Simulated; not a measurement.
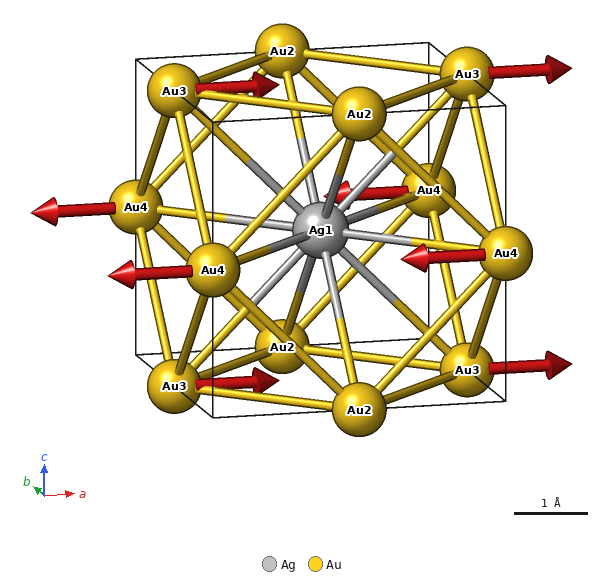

One vibrational mode of crystalline AgAu$_{3}$ at the zone centre. The red arrows are the displacements of the atoms (eigenvector over the root of the mass), of arbitrary overall length and sign. Style: ball-and-stick. Shown: the cell of the calculation, slightly off an axis.

Computed with DFT PBE, scalar-relativistic, plane waves, PAW.

Input
```yaml
crystal:
  lattice:
    - [4.1519442608, 0.0, 0.0]
    - [0.0, 4.1519442608, 0.0]
    - [0.0, 0.0, 4.1519442608]
  atoms:
    - { symbol: Ag, position: [0.5, 0.5, 0.5] }
    - { symbol: Au, position: [0.5, 0.0, 0.0] }
    - { symbol: Au, position: [0.0, 0.5, 0.0] }
    - { symbol: Au, position: [0.0, 0.0, 0.5] }
basis:
  ecutwfc: 420
kpoints:
  mp_grid: { grid: [10, 10, 10] }
hamiltonian:
  xc: pbe
scf:
  occupations: { method: fermi_dirac, width: 0.15 }
output:
  eigenvalues: true
phonons:
  method: dfpt
  eigenvectors: true
  qmesh: [2, 2, 2]
  temperatures: { t_max: 1000, t_step: 100 }
  qpath:
    path:
      - [[0.0, 0.0, 0.0], [0.0, 0.5, 0.0], [0.5, 0.5, 0.0], [0.0, 0.0, 0.0], [0.5, 0.5, 0.5], [0.0, 0.5, 0.0]]
      - [[0.5, 0.5, 0.5], [0.5, 0.5, 0.0]]
    npoints: 8
```

Launched with:
```bash
dft run input.yaml --threads 2 --pin off --max-ram 6144MiB --backend cpu --events-out ev --progress --plain --runs-dir out
```

The frequencies depend somewhat on the k-mesh and the smearing.

**Give the symmetry, activity and frequency of this mode.**

This is the T₂u mode (triply degenerate; one member of the set is drawn) at 2.38 THz, the lowest optical level, silent by symmetry (neither infrared- nor Raman-active). The Ag atoms stay at rest; atoms of one kind move against one another, with no net shift of their sublattice.

Timing: the PBE phonon run behind this took 12 min (wall time) on 2 threads of Arm Neoverse V1, with a peak memory of 1.8 GiB. The host was shared, so the time is rough. The program was a development build.
